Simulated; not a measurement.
Take the following structure.

```yaml
crystal:
  lattice:
    - [3.83101, 0.00000, 0.00000]
    - [0.00000, 10.71765, 0.00000]
    - [0.00000, 0.00000, 12.68626]
  atoms:
    - { symbol: Si, position: [0.00000, 0.24268, 0.44508] }
    - { symbol: Si, position: [0.50000, 0.25732, 0.55492] }
    - { symbol: Si, position: [0.00000, 0.24268, 0.05492] }
    - { symbol: Si, position: [0.50000, 0.25732, 0.94508] }
    - { symbol: Si, position: [0.50000, 0.07131, 0.65727] }
    - { symbol: Si, position: [0.00000, 0.42869, 0.34273] }
    - { symbol: Si, position: [0.50000, 0.07131, 0.84273] }
    - { symbol: Si, position: [0.00000, 0.42869, 0.15727] }
    - { symbol: Si, position: [0.00000, 0.02868, 0.40942] }
    - { symbol: Si, position: [0.50000, 0.47132, 0.59058] }
    - { symbol: Si, position: [0.00000, 0.02868, 0.09058] }
    - { symbol: Si, position: [0.50000, 0.47132, 0.90942] }
    - { symbol: Si, position: [0.50000, 0.74268, 0.44508] }
    - { symbol: Si, position: [0.00000, 0.75732, 0.55492] }
    - { symbol: Si, position: [0.50000, 0.74268, 0.05492] }
    - { symbol: Si, position: [0.00000, 0.75732, 0.94508] }
    - { symbol: Si, position: [0.00000, 0.57131, 0.65727] }
    - { symbol: Si, position: [0.50000, 0.92869, 0.34273] }
    - { symbol: Si, position: [0.00000, 0.57131, 0.84273] }
    - { symbol: Si, position: [0.50000, 0.92869, 0.15727] }
    - { symbol: Si, position: [0.50000, 0.52868, 0.40942] }
    - { symbol: Si, position: [0.00000, 0.97132, 0.59058] }
    - { symbol: Si, position: [0.50000, 0.52868, 0.09058] }
    - { symbol: Si, position: [0.00000, 0.97132, 0.90942] }
```

Question: Summarise the structure in words.

Answer: The element is silicon. The lattice is base-centred orthorhombic and the space group Cmcm (No. 63). The cell holds 24 atoms. Each Si has four Si at 2.34 to 2.38 Å. The bonds build a three-dimensional framework.

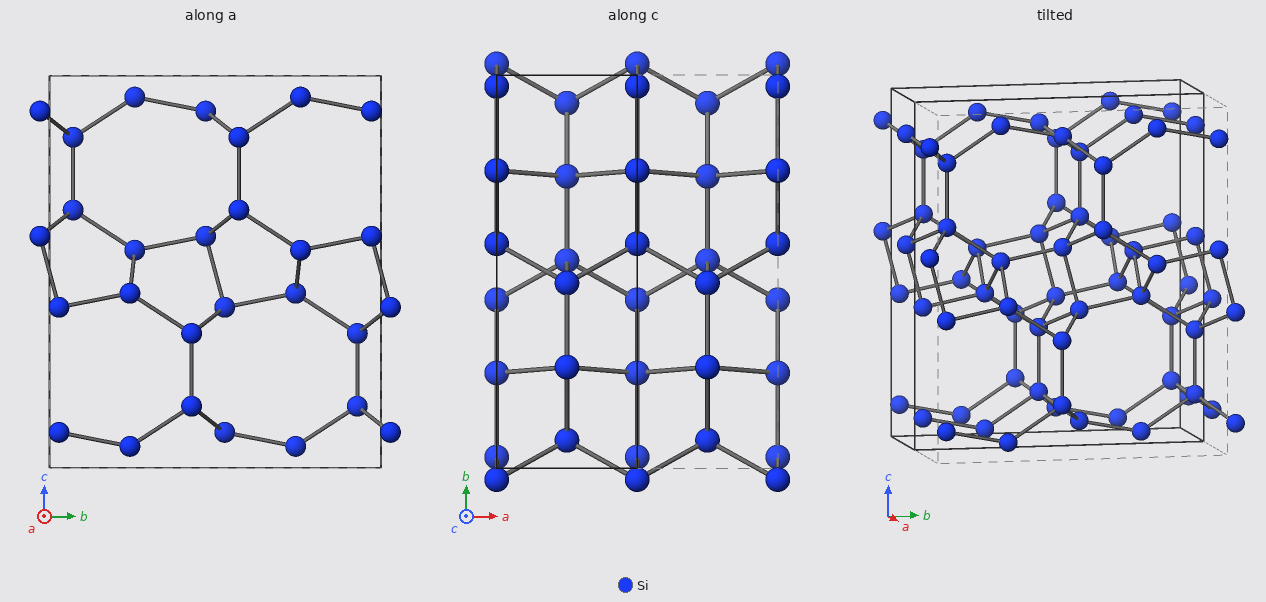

Shown here is a ball-and-stick view of the crystal, taken along the a axis, along the c axis and slightly off an axis. The conventional unit cell (solid box) is repeated to 2×1×1 cells.

Its origin is a structure listed in the Materials Project. Atoms and cell were optimised with DFT r2SCAN, scalar-relativistic, plane waves, PAW.

Run time: the r2SCAN cell relaxation behind this (12 atoms in its input) took 89 s on 2 threads of Intel Xeon Platinum 8488C (Sapphire Rapids), with a peak memory of 1.6 GiB. Launch command: `dft run input.yaml --threads 2 --pin off --max-ram 5120MiB --backend cpu --events-out ev --progress --plain --runs-dir out`. The host was shared, so the time is rough. The program was a development build.
